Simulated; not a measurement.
System: a (101) slab cut from C (P6_3/mmc), 24 atoms in the cell. Starting structure of the relaxation:

```
C
1.0
     2.46498    0.00000    0.00000
    -1.23249    7.06849    0.00000
     0.00000    0.00000   26.87115
C
24
Direct
  0.77167 0.54333 0.27911
  0.54447 0.08894 0.31698
  0.80207 0.60414 0.32960
  0.05967 0.11934 0.34222
  0.31727 0.63454 0.35484
  0.09007 0.18014 0.39271
  0.34767 0.69535 0.40533
  0.60527 0.21055 0.41796
  0.86287 0.72575 0.43058
  0.63568 0.27135 0.46844
  0.89328 0.78655 0.48107
  0.15088 0.30176 0.49369
  0.40848 0.81696 0.50631
  0.18128 0.36256 0.54418
  0.43888 0.87776 0.55680
  0.69648 0.39296 0.56942
  0.95408 0.90817 0.58204
  0.72688 0.45377 0.61991
  0.98449 0.96897 0.63253
  0.24209 0.48417 0.64516
  0.49969 0.99937 0.65778
  0.27249 0.54498 0.69565
  0.53009 0.06018 0.70827
  0.78769 0.57538 0.72089
```

DFT PBE+D3(BJ), scalar-relativistic, plane waves, PAW, no spin polarisation, 14×5×1 k mesh, Gaussian smearing of 0.1 eV.

What does the potential across the slab give for the band edges against vacuum?

From the vacuum level at the right face the ionisation potential is 6.19 eV and the electron affinity 5.51 eV; the left face gives the same. The slab's gap, their difference before rounding, is 0.68 eV. The two vacuum levels agree, so the slab has no net dipole along its normal. The outermost atoms are 11.6 Å apart, which leaves 15.3 Å of vacuum in a cell 26.9 Å high.

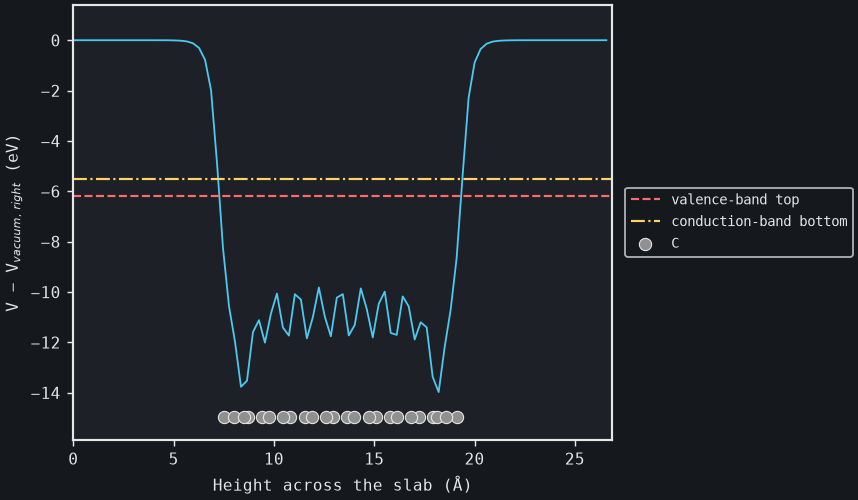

Plane-averaged electrostatic potential energy of an electron across the slab; circles at the bottom mark the heights of the atoms (positions after relaxation).

The PBE+D3(BJ) relaxation behind this (24 atoms in its input) took 18 min of wall time on 2 threads of AMD EPYC 9R45 (Zen 5), with a peak memory of 1.6 GiB. The command was `dft run input.yaml --threads 2 --pin off --max-ram 5120MiB --backend cpu --events-out ev --progress --plain --runs-dir out`. The host was shared, so the time is rough. The program was a development build.
